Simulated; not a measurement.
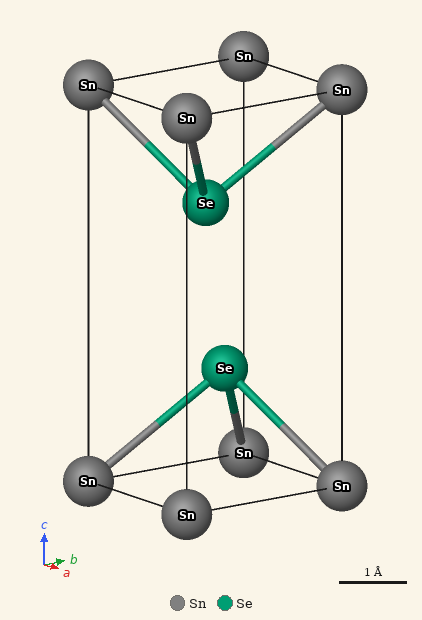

Shown here is a ball-and-stick view of the crystal, taken slightly off an axis. The edges of the conventional unit cell are marked. Cell: a = 3.84 Å, b = 3.84 Å, c = 6.01 Å, α = 90.00°, β = 90.00°, γ = 120.00°.

Origin of the cell: a structure as deposited in the Crystallography Open Database. Earlier steps of the study may have refined or changed the cell and positions. The program was used for an electronic-structure calculation on it.

### What is this?

Its composition is SnSe$_{2}$. The lattice is primitive hexagonal and the space group P-3m1 (No. 164). Prototype: cadmium iodide (CdI₂, 1T) type. Atoms per cell: 3 (1 Sn, 2 Se). Around each Sn lie six Se in an octahedral arrangement at about 2.7 Å. Each Se has three Sn in a trigonal pyramidal arrangement at about 2.7 Å. The contacts within bonding distance build SnSe2 layers parallel to (001).

Computational set-up: DFT LDA, scalar-relativistic, plane waves, PAW, plane waves up to 420 eV, a 12×12×6 grid in reciprocal space, Gaussian smearing of 0.02 eV, no spin polarisation.

### What is the electronic character?

A semiconductor at this level, with a gap of 0.21 eV, indirect.

### State the Bader charges by element.

Sn +1.13 e; Se -0.56 e.

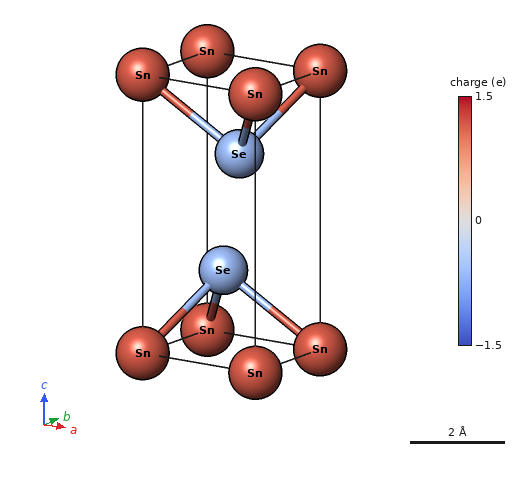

The atoms coloured by those charges. The run's cell of 3 atoms is drawn.

### Is this an equilibrium geometry for the method given?

No. The largest force is 0.23 eV/Å, on Se. The pressure is -2.3 GPa, so the cell would contract.

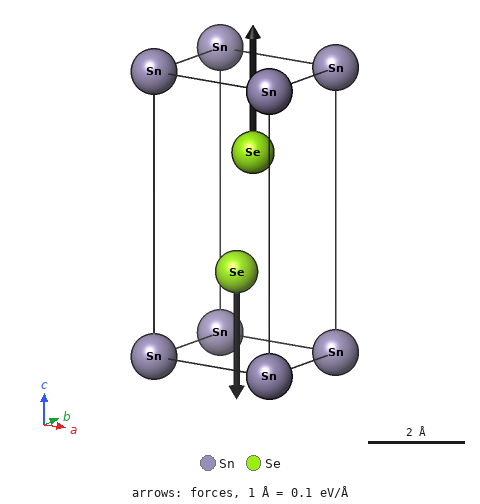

The forces as arrows. The run's cell of 3 atoms is drawn.

Run time: a run of the LDA single point behind this (3 atoms in its input) needed 46 s of wall time on one thread of Intel Xeon 6975P-C (Granite Rapids), with a peak memory of 0.64 GiB. Launch command: `dft run input.yaml --threads 1 --pin off --max-ram 2560MiB --backend cpu --events-out ev --progress --plain --runs-dir out`. The host was shared, and the program was a development build.
